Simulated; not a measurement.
**Geometry relaxation of NiSb (part 2 of 2)**

NiSb (P6₃/mmc, 4 atoms in the cell); DFT PBE, scalar-relativistic, plane waves, PAW, spin-polarised; cutoff 420 eV, 10×10×8 k-mesh, Gaussian smearing of 0.05 eV, collinear spins. The structure derives from an entry of the Crystallography Open Database. It belongs to a series of runs on one base structure; here: volume × 1.040.

Geometry of the input (Å; fractional positions):
```
4.0233  0.0000  0.0000
-2.0117  3.4843  0.0000
0.0000  0.0000  5.2360
Ni 0.0000  0.0000  0.0000
Ni 0.0000  0.0000  0.5000
Sb 0.3333  0.6667  0.2500
Sb 0.6667  0.3333  0.7500
```

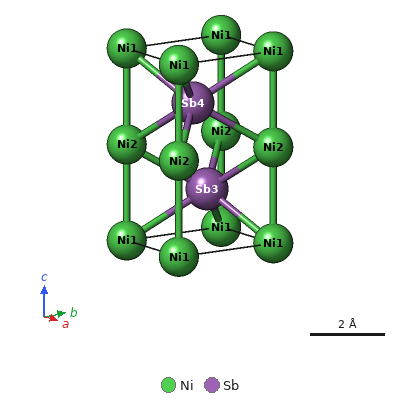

Fig. 1: The geometry at step 1 of the log (ball-and-stick view of the cell of the calculation, seen slightly off an axis; atoms are numbered from 1 in the order of the input).

Log, continued
```
relax step   1: F+E_penalty+E_count = -24649.42223213 eV  Δ(F+E_penalty+E_count) = +0.000e0 eV  max|allowed force component| = 4.048e-18 eV/Å  Δτ_max = 0.0000 Å  P = -4.051 GPa  Ω = 73.400 Å³  fix = [volume]  reactions: volume -4.051 GPa  (14 SCF iters, dr2 threshold 1.00e-7 eV, accepted)
Initial density: handed on by an earlier stage of this run
Starting moments: Σ|m| = 0.1 μB on 2 of 4 sites; this step starts from the density that it was given
Initial wavefunctions: pseudopotential atomic-orbital guess (no wavefunctions were taken with the density)
iter 1 solved again at ethr=1.10e-7 eV; its pass at ethr=3.10e-3 eV (dr2=7.26e-5 eV) is discarded
SCF iter   1: F=—  HF=-24649.422229 eV  |F-HF|=—  |Δ(HF+E_count)|=         —  Δρ=8.73e-7 (↑8.73e-7 ↓8.20e-7)  dr2=1.56e-9  dr2_m=8.97e-13  M=-0.000 μB ∫|m|=0.000 μB  β_m=0.65  ethr=1.10e-7  ⟨swp⟩=3.2  Hψ=38420  notcnv=0
eigensolver tolerance schedule: the retry pair's looser diagonalisation over-reported the residual by 46674.98 of it (diagonalisation noise at an unbounded share of the residual, at the tolerance the schedule requests for it); recorded, not acted on — ethr = c·dr2/N_el stays at c = 1.0e-1
preconditioner: auto → Kerker (q_TF=auto, 2.382 Å⁻¹)  [metal: Δε(μ)=0.035 eV  Ē_g=17.773 eV  σ=0.050 eV  W_gap=0.37  n_scr=20 (ndim 8)  ℏωp=30.6 eV  f_vac=0.008  D(μ)=1.30/eV (n_scr^D=2)]
spin=Collinear: Kerker preconditioning applied to the charge; magnetization (m = ρ↑ − ρ↓) channel mixes plain (no charge-response kernel on spin).
SCF iter   2: F=—  HF=-24649.422232 eV  |F-HF|=—  |Δ(HF+E_count)|=   2.80e-6  Δρ=4.39e-7 (↑4.25e-7 ↓4.39e-7)  dr2=4.11e-10  dr2_m=1.84e-13  M=-0.000 μB ∫|m|=0.000 μB  β_m=0.47  ethr=2.36e-12  ⟨swp⟩=3.4  Hψ=14881  notcnv=0
SCF iter   3: F=—  HF=-24649.422232 eV  |F-HF|=—  |Δ(HF+E_count)|=  9.46e-11  Δρ=3.70e-7 (↑3.70e-7 ↓3.52e-7)  dr2=4.96e-10  dr2_m=1.25e-13  M=-0.000 μB ∫|m|=0.000 μB  β_m=0.62  ethr=1.00e-12  ⟨swp⟩=2.0  Hψ=7109  notcnv=0
SCF iter   4: F=—  HF=-24649.422232 eV  |F-HF|=—  |Δ(HF+E_count)|=  6.18e-11  Δρ=1.50e-7 (↑1.50e-7 ↓1.46e-7)  dr2=9.41e-11  dr2_m=4.10e-14  M=-0.000 μB ∫|m|=0.000 μB  β_m=0.81  ethr=1.00e-12  ⟨swp⟩=2.0  Hψ=6742  notcnv=0
SCF iter   5: F=-24649.422232 eV  HF=-24649.422232 eV  |F-HF|=2.91e-11  |Δ(HF+E_count)|=  1.46e-11  Δρ=1.16e-7 (↑1.16e-7 ↓1.14e-7)  dr2=4.90e-11  dr2_m=2.39e-15  M=-0.000 μB ∫|m|=0.000 μB  ethr=1.00e-12  ⟨swp⟩=5.0  Hψ=26224  notcnv=0
the starting moments were not kept: the SCF closed with an absolute magnetisation of 6.3e-8 μB, where they sum to 0.1 μB in size (2 sites). That is at most 0.1 of that sum. Measured as dr2_m measures the in/out step, that magnetisation stands 2.6e-15 eV from none, at or under the dr2_threshold of 1.6e-10 eV: it is no larger than a step whose dr2_m would equal this threshold.
SCF 2 converged in 5 iterations: F = -24649.422232 eV  dr2 = 4.90e-11
relax step   2: F+E_penalty+E_count = -24649.42223214 eV  Δ(F+E_penalty+E_count) = -1.023e-8 eV  max|allowed force component| = 2.313e-18 eV/Å  Δτ_max = 0.0000 Å  P = -4.051 GPa  Ω = 73.400 Å³  fix = [volume]  reactions: volume -4.051 GPa  stress off target by 1.97e-2 GPa on what of the cell is left free  SCF on the basis re-selected at this cell (its energy is not comparable with the rows above)  (5 SCF iters)
basis re-selected at this cell: Δ(F+E_penalty+E_count) = -1.023e-8 eV, ΔP = -0.000 GPa vs the last step (what re-selecting the basis moved, of the pressure what is left beyond the Pulay correction that the steps carried, after the strain that the cell walked since its last selection, with what the two solves' SCF thresholds leave and, on support functions, any second-order correction that the steps lacked; it is no measure of the basis error at this ecutwfc). This SCF's stress stands 1.97e-2 GPa from its target on what of the cell is left free (relax.cell.stress_tol is 1.00e-1 GPa) and its largest allowed force component is 2.31e-18 eV/Å (relax.f_tol is 1.00e-2 eV/Å): within both
SCF converged after 5 iterations
Magnetization: -0.0000 μB (33.0000 up, 33.0000 down)
Absolute magnetization: 0.0000 μB (∫|ρ↑−ρ↓|, with the PAW one-centre terms)
Spin contamination: 0.0000 ħ² per cell (⟨S²⟩ above its minimum at these occupations)
Per-site moments (μB) at R_I (Å): [(-1.564885355765551e-8, 1.0799283083118747), (-1.5648853518545315e-8, 1.0799283083118747), (-7.096169552536023e-10, 1.0998492350185471), (-7.09616903121093e-10, 1.099849235018547)]
Free energy (F): -24649.422232 eV
Harris-Foulkes:  -24649.422232 eV  (|F-HF|=2.91e-11)
Internal energy: -24649.420608 eV  (E = F + TS)
E sigma→0 (E₀):  -24649.421420 eV
Entropy (-TS):   -0.001624 eV (-0.406 meV/atom)
Fermi energy:    13.929516 eV
--- Per-component energies (eV) ---
  E_band       = -939.822662
  E_kinetic    = 982.969190
  E_local      = -11390.200486  (includes V_loc(G=0)·N_el)
  E_nonlocal   = 2008.041864
  E_hartree    = 4966.885079
  E_xc         = -446.018884
  E_vxc        = -410.819231  (∫ρ·V_xc dr)
  E_paw        = -12423.402518  (= ΣΔE_a)
  E_vpaw       = -2063.584514  (= ΣTr[D̂ρ^β])
  E_aug_tail   = 0.001021  (compensation charges beyond the density's cutoff)
  E_ewald      = -8347.695875
  E_smearing   = -0.001624  (= −TS)
  E_closure    = -0.000000  (closes the sum)
  Σ components = -24649.422232   (vs F -24649.422232, Δ=0.00e0)
--- Forces (eV/Å), atoms counted from 1 ---
  atom   1  Ni     0.00000000     0.00000000     0.00000000
  atom   2  Ni    -0.00000000     0.00000000    -0.00000000
  atom   3  Sb     0.00000000     0.00000000     0.00000000
  atom   4  Sb     0.00000000    -0.00000000     0.00000000
  max |Σ_I F_I| component: 2.31e-18 eV/Å
--- Stress (GPa, compression-positive) ---
       -4.061040       0.000000       0.000000
        0.000000      -4.061040       0.000000
        0.000000       0.000000      -4.031467
  P = ⅓ Tr σ = -4.0512 GPa (-40.512 kbar)
--- Band table (eV; the first three rows and the last of 140) ---
  k-point 0 ↑: bands = ["-89.1625", "-89.1569", "-49.5957", "-49.5957", "-49.5895", "-49.5895", "-49.5762", "-49.5088", "-15.2422", "-15.2422", "-15.2288", "-15.2164", "-15.1961", "-15.1961", "-15.1940", "-15.1940", "-15.1938", "-15.1938", "1.5072", "5.6337", "8.1313", "10.3509", "10.3509", "11.0949", "11.6567", "11.6567", "12.0659", "12.0659", "12.7764", "12.7764", "13.9572", "14.4798", "14.4798", "16.2631", "16.2631", "17.0065", "17.6581", "18.6589", "20.2360", "20.2360"]
  k-point 1 ↑: bands = ["-89.1623", "-89.1571", "-49.5954", "-49.5954", "-49.5897", "-49.5897", "-49.5736", "-49.5114", "-15.2413", "-15.2413", "-15.2282", "-15.2168", "-15.2023", "-15.2023", "-15.1932", "-15.1932", "-15.1894", "-15.1894", "1.5907", "5.1825", "8.6719", "10.4001", "10.4001", "11.1457", "11.6879", "11.6879", "11.9804", "11.9804", "12.6773", "12.6773", "13.8720", "14.6538", "14.6538", "16.2550", "16.2550", "17.1381", "17.1618", "18.8715", "20.0565", "20.0565"]
  k-point 2 ↑: bands = ["-89.1617", "-89.1577", "-49.5948", "-49.5948", "-49.5904", "-49.5904", "-49.5664", "-49.5187", "-15.2384", "-15.2384", "-15.2268", "-15.2181", "-15.2106", "-15.2106", "-15.1911", "-15.1911", "-15.1862", "-15.1862", "1.8404", "4.3516", "9.7377", "10.5445", "10.5445", "11.2809", "11.7399", "11.7399", "11.7779", "11.7779", "12.4825", "12.4825", "13.6854", "15.0522", "15.0522", "16.1187", "16.2175", "16.2175", "17.5951", "19.1162", "19.7211", "19.7211"]
  k-point 69 ↓: bands = ["-89.1597", "-89.1597", "-49.5928", "-49.5928", "-49.5927", "-49.5927", "-49.5425", "-49.5425", "-15.2357", "-15.2357", "-15.2226", "-15.2226", "-15.2024", "-15.2024", "-15.1889", "-15.1889", "-15.1858", "-15.1858", "4.5742", "4.5742", "8.6572", "8.6572", "9.3990", "9.3990", "11.4543", "11.4543", "12.0980", "12.0980", "12.2000", "12.2000", "12.6264", "12.6264", "12.8920", "12.8920", "17.7637", "17.7637", "20.6755", "20.6755", "21.4202", "21.4202"]
--- Relaxed structure (1 steps of the walk, 1 accepted, 1 SCFs on fresh bases) ---
  F+E_penalty+E_count = -24649.42223214 eV   max|allowed force component| = 2.313e-18 eV/Å   (the final SCF, on the basis selected at the relaxed cell)
  cell:  # Å, volume = 73.4004 Å³
    - [4.023308512291931, 2.8867496385648625e-11, 0.0]
    - [-2.0116542561709654, 3.4842873788925544, 0.0]
    - [0.0, 0.0, 5.2360160403]
  atoms:
    - { symbol: Ni, position: [0.0, 0.0, 0.0] }
    - { symbol: Ni, position: [0.0, 0.0, 0.4999999999999999] }
    - { symbol: Sb, position: [0.33333333333333326, 0.6666666666666666, 0.24999999999999994] }
    - { symbol: Sb, position: [0.6666666666666667, 0.33333333333333326, 0.7499999999999998] }
--- Löwdin populations: 4 sites ---
  site symbol       q [e]    m [muB]
     0     Ni     17.6364    -0.0000
     1     Ni     17.6364    -0.0000
     2     Sb     15.1340    -0.0000
     3     Sb     15.1340    -0.0000
  spilling = 0.006958 (of n_electrons = 66.000000)
```

File populations.tsv
```
# site	symbol	l	j	q_up	q_dn
# orbitals = lowdin
# n_electrons = 66.000000
# spilling = 0.006958
0	Ni	0_3S	-	0.997415	0.997415
0	Ni	0_4S	-	0.333443	0.333443
0	Ni	1_3P	-	2.998766	2.998766
0	Ni	2_3D	-	4.488572	4.488572
1	Ni	0_3S	-	0.997415	0.997415
1	Ni	0_4S	-	0.333443	0.333443
1	Ni	1_3P	-	2.998766	2.998766
1	Ni	2_3D	-	4.488572	4.488572
2	Sb	0_5S	-	0.877564	0.877564
2	Sb	1_5P	-	1.690652	1.690652
2	Sb	2_4D	-	4.998780	4.998780
3	Sb	0_5S	-	0.877564	0.877564
3	Sb	1_5P	-	1.690652	1.690652
3	Sb	2_4D	-	4.998780	4.998780
```

Trajectory as extended XYZ (Å, eV, eV/Å), 2 frames, from step=1 to step=2
```
4
Lattice="4.0233 0.0000 0.0000 -2.0117 3.4843 0.0000 0.0000 0.0000 5.2360" Properties=species:S:1:pos:R:3:forces:R:3 step=1 energy=-24649.42223 pressure_GPa=-4.05
Ni    0.0000    0.0000    0.0000    0.0000   0.0000   0.0000
Ni    0.0000    0.0000    2.6180    0.0000   0.0000   0.0000
Sb    0.0000    2.3229    1.3090    0.0000   0.0000   0.0000
Sb    2.0117    1.1614    3.9270    0.0000   0.0000   0.0000
4
Lattice="4.0233 0.0000 0.0000 -2.0117 3.4843 0.0000 0.0000 0.0000 5.2360" Properties=species:S:1:pos:R:3:forces:R:3 step=2 energy=-24649.42223 pressure_GPa=-4.05
Ni    0.0000    0.0000    0.0000    0.0000   0.0000   0.0000
Ni    0.0000    0.0000    2.6180    0.0000   0.0000   0.0000
Sb    0.0000    2.3229    1.3090    0.0000   0.0000   0.0000
Sb    2.0117    1.1614    3.9270    0.0000   0.0000   0.0000
```

Key numbers

```json
{"quantity": "outcome", "value": "converged"}
{"quantity": "space group (tolerance 0.01 Å)", "value": "P6₃/mmc (194)"}
{"quantity": "electrons treated", "value": "66"}
{"quantity": "free energy", "value": "−24649.4222 eV"}
{"quantity": "Fermi energy", "value": "13.930 eV"}
{"quantity": "gap on the k-point mesh", "value": "none (metallic)"}
{"quantity": "net moment of the cell", "value": "0.00 μB"}
{"quantity": "integrated absolute moment", "value": "0.00 μB"}
{"quantity": "pressure", "value": "−4.05 GPa"}
{"quantity": "final volume", "value": "73.40 Å³"}
{"quantity": "largest force (length of the vector) at the end", "value": "under 0.001 eV/Å"}
{"quantity": "final cell", "value": "a = 4.023 Å, b = 4.023 Å, c = 5.236 Å, α = 90.00°, β = 90.00°, γ = 120.00°"}
{"quantity": "hardware", "value": "4 threads of Arm Neoverse V2, 24 GiB of memory available, shared host"}
{"quantity": "wall time", "value": "17 s (CPU time 67 s)"}
{"quantity": "peak memory", "value": "0.62 GiB"}
```

Remarks

The program warns: starting moments were lost or changed.
